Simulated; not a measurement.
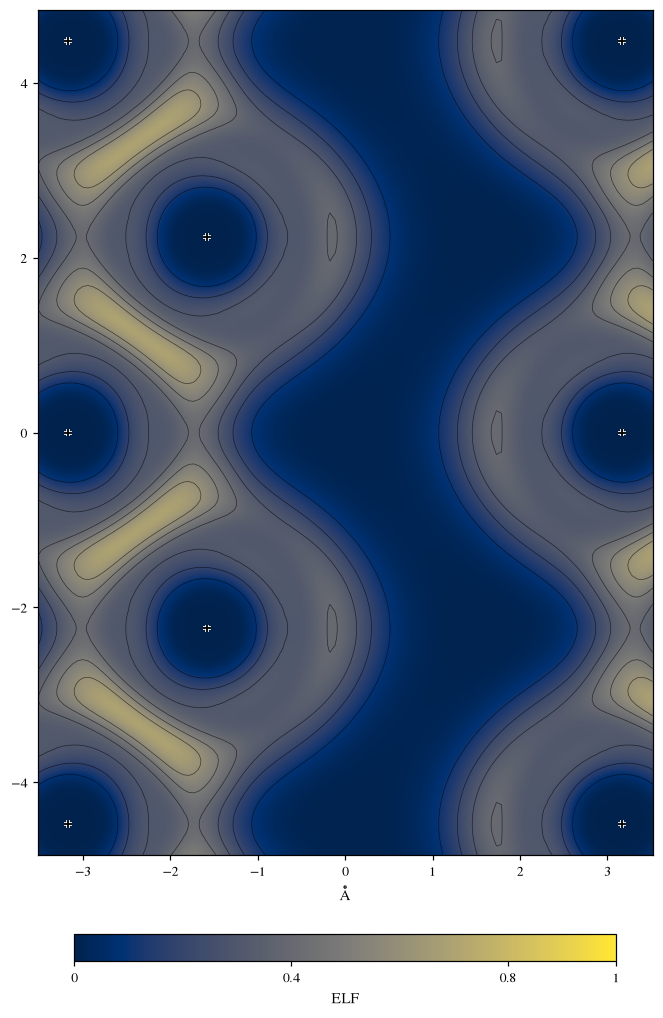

The ELF on a plane through atoms (crosses mark nuclei in the plane).

Theory: Kohn-Sham DFT of a periodic cell, HSE06, built-in PAW.

Candidates:
A. Sn, a = 6.33 Å, b = 6.33 Å, c = 6.33 Å, α = 90.00°, β = 90.00°, γ = 90.00°. Space group Fd-3m; computed pressure about 6 GPa in this cell.
B. FeI₂, a = 4.04 Å, b = 4.04 Å, c = 6.75 Å, α = 90.00°, β = 90.00°, γ = 120.00°. Space group P-3m1; not relaxed (largest force 0.6 eV/Å); spin-polarised.
C. GeSe₂, a = 5.94 Å, b = 5.94 Å, c = 9.57 Å, α = 90.00°, β = 90.00°, γ = 90.00°. Space group I-42d; a structure from a database of computed crystals, not necessarily the ambient phase.

> Which system is this?

Candidate A: Sn on the (011) plane of the conventional cell, which holds Sn. Sn–Sn (2.74 Å): the ELF peaks at about 0.70 between the atoms.

Timing: 3 timed runs behind this (inputs of 2 to 6 atoms) needed 11 s to 4.1 min of wall time each, on 2 threads of AMD EPYC 7R13 (Zen 3) or Intel Xeon Platinum 8488C (Sapphire Rapids), plus one NVIDIA H100 GPU for 2 of the runs. The hosts were shared, and the program was a development build.
